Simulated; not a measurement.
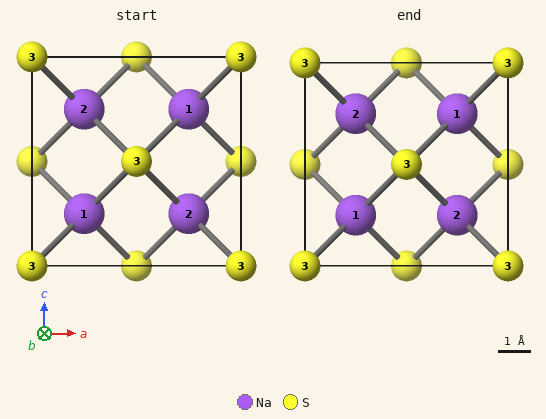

The structure of crystalline Na₂S (a generated structure, set up in Fm-3m) before (left) and after (right) a relaxation, at one scale.

Style: ball-and-stick. Shown: the conventional cell (4 times the calculation's cell), along the b axis. Lengths and directions refer to the drawn axes.

Case: K → Na, Se → S on all its sites, cell and atoms relaxed.

These are results of an electronic-structure code, DFT PBEsol, scalar-relativistic, plane waves, PAW, not measurements. (plane-wave cutoff 420 eV; k-point mesh 8 × 8 × 8; occupations gaussian; smearing width 0.02 eV; no spin polarisation; cell and atoms relaxed; force threshold 0.01 eV/Å; at most 60 steps)

> What changed between the two?

The atoms keep their places relative to the cell (all moves are under 0.005 Å). The drawn cell changes as follows: a = b = c 6.694 → 6.502 Å (−2.9 %); the volume changes by −8.4 %. Among the contacts that change: Na1–Na2 3.347 → 3.251 Å, Na1–S3 2.899 → 2.815 Å. The space group stays Fm-3m (No. 225). Over 3 accepted moves (4 points after the start) the energy falls by 15.1 meV per atom. All forces vanish by symmetry, so only the cell relaxes. The pressure goes from −2.14 to 0.00 GPa. The SCF was repeated once at an unchanged geometry on a basis and grid sized afresh for the cell, which shifted the energy by 0.1 meV per atom at most. The run took roughly 4 core-seconds on a shared host.
